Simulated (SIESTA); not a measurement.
# A series of single points on As

System: As (Pm-3m, 1 atom in the cell).
Method: Kohn-Sham DFT of a periodic cell, LDA, PseudoDojo 0.4 standard, converted to PSML, no spin polarisation (SIESTA 5.4.2).

The 7 runs differ only in the geometry, by an even scaling of the cell at fixed fractional positions. The structure derives from a Materials Project entry.

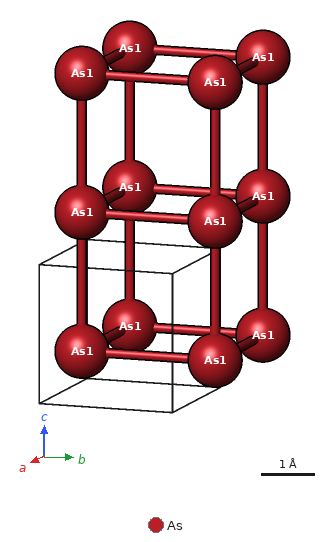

Figure 1. The structure of run 4 (ball-and-stick view of the cell of the calculation, repeated 2 × 2 × 3, seen slightly off an axis; atoms are numbered from 1 in the order of the input). An atom can appear more than once, as a periodic image.

## Input of run 4
```
SystemName                      As
SystemLabel                     As
NumberOfSpecies                 1
NumberOfAtoms                   1
%block ChemicalSpeciesLabel
  1  33 As
%endblock ChemicalSpeciesLabel

LatticeConstant                 1.0 Ang
%block LatticeVectors
     2.7036817444     0.0000000000     0.0000000000
     0.0000000000     2.7036817444     0.0000000000
     0.0000000000     0.0000000000     2.7036817444
%endblock LatticeVectors
AtomicCoordinatesFormat         Fractional
%block AtomicCoordinatesAndAtomicSpecies
     0.5000000000     0.5000000000     0.5000000000  1  As
%endblock AtomicCoordinatesAndAtomicSpecies

%block kgrid.MonkhorstPack
   10   0   0  0.0
    0  10   0  0.0
    0   0  10  0.0
%endblock kgrid.MonkhorstPack
XC.Functional                   LDA
XC.Authors                      PW92
PAO.BasisSize                   DZP
PAO.EnergyShift                 0.003 Ry
Mesh.Cutoff                     500 Ry
OccupationFunction              FD
ElectronicTemperature           0.05 eV
MaxSCFIterations                120
SCF.MustConverge                false
SCF.Mixer.Method                Pulay
SCF.Mixer.Weight                0.25
SCF.Mixer.History               8
SCF.DM.Tolerance                5.0e-05
SCF.H.Tolerance                 1.0e-03 eV
WriteForces                     true
Charge.Mulliken                 end
BandLinesScale                  ReciprocalLatticeVectors
%block BandLines
    1    0.000000   0.000000   0.000000  \Gamma
   11    0.000000   0.500000   0.000000  X
   11    0.500000   0.500000   0.000000  M
   15    0.000000   0.000000   0.000000  \Gamma
   18    0.500000   0.500000   0.500000  R
   15    0.000000   0.500000   0.000000  X
    1    0.500000   0.500000   0.000000  M
   11    0.500000   0.500000   0.500000  R
%endblock BandLines
%block PAO.Basis
  As 4
  n=4 0 2
    5.501 0.000
  n=4 1 2
    7.297 0.000
  n=3 2 2
    2.890 0.000
  n=4 2 1
    7.297
%endblock PAO.Basis
```

Command:
```bash
siesta As.fdf > As.out 2>&1
```

Lattice vectors (Å) and fractional positions of run 4:
```
   2.703682    0.000000    0.000000
   0.000000    2.703682    0.000000
   0.000000    0.000000    2.703682
As  0.500000  0.500000  0.500000
```

Run 3 has the same physical settings and fractional positions; its lattice vectors (Å) are:
```
   2.685536    0.000000    0.000000
   0.000000    2.685536    0.000000
   0.000000    0.000000    2.685536
```

## Results, with one run withheld

```csv
run,volume per atom (Å³),"free energy per atom, from the lowest run given (meV)",pressure (GPa)
1,18.578,17.40,5.61
2,18.973,6.61,3.14
3,19.368,?,?
4,19.764,0.00,−0.47
5,20.159,3.26,−2.01
6,20.554,9.97,−3.48
7,20.949,20.18,−4.70
```

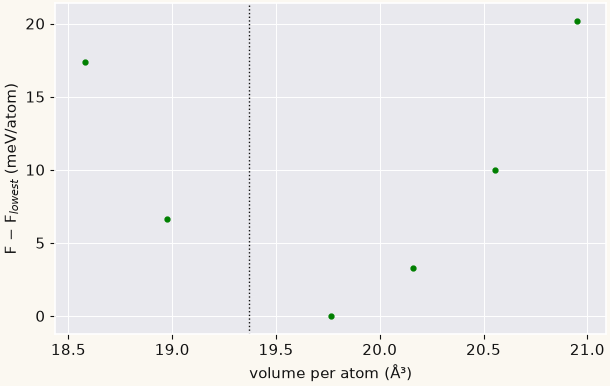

Figure 2. Free energy per atom of the runs given; the dotted line marks run 3.

Fit the runs given and predict run 3.

A cubic polynomial in V^(−2/3) (the Birch–Murnaghan form), fitted to the 6 runs given, misses them by at most 0.07 meV per atom. With x = V^(−2/3) − 0.13663 Å⁻², it reads F = 0.15664 − 855.4 x + 6.2551e+05 x² + 1.4944e+06 x³ (meV per atom). At run 3 it gives 1.01 meV per atom, and the run itself gives 1.15. The slope of the fit gives a pressure −dF/dV of 1.30 GPa there, and the run prints 1.32 GPa. The fit has its minimum at 19.653 Å³ per atom, where V d²F/dV² gives 85.9 GPa: the bulk modulus at this level, since symmetry fixes the shape and the positions.

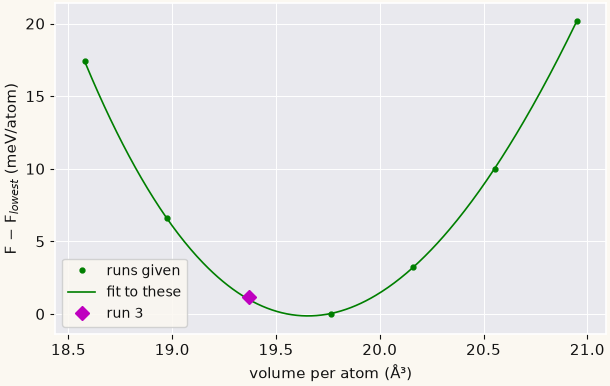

Figure 3. The fit and the withheld run.

## Some lines of the output (run 3)
```
[...]
outcell: Cell volume (Ang**3)        :     19.3684
stepf: Fermi-Dirac step function
siesta: Etot    =     -2883.140470
siesta: FreeEng =     -2883.142898
        iscf     Eharris(eV)        E_KS(eV)     FreeEng(eV)     dDmax    Ef(eV) dHmax(eV)
siesta: E_KS(eV) =            -2883.1509
siesta: E_KS - E_eggbox =     -2883.1509
siesta: Etot    =     -2883.150945
siesta: FreeEng =     -2883.153260
siesta:         Fermi =      -4.626438
siesta: Cell volume =         19.368357 Ang**3
    Orbital volume contribution        =           0.879026 eV
```

Notes: Points of doubt noted for this run: mulliken charges of long orbitals. With a small basis of atomic orbitals these values can differ much from converged plane-wave results.

Wall times: LDA single point (6 runs), 12 to 14 s each; LDA band structure, 14 s. They ran on one thread of Arm Neoverse V2. The times give a sense of scale, and aren't a controlled comparison. The hosts were shared with other jobs.
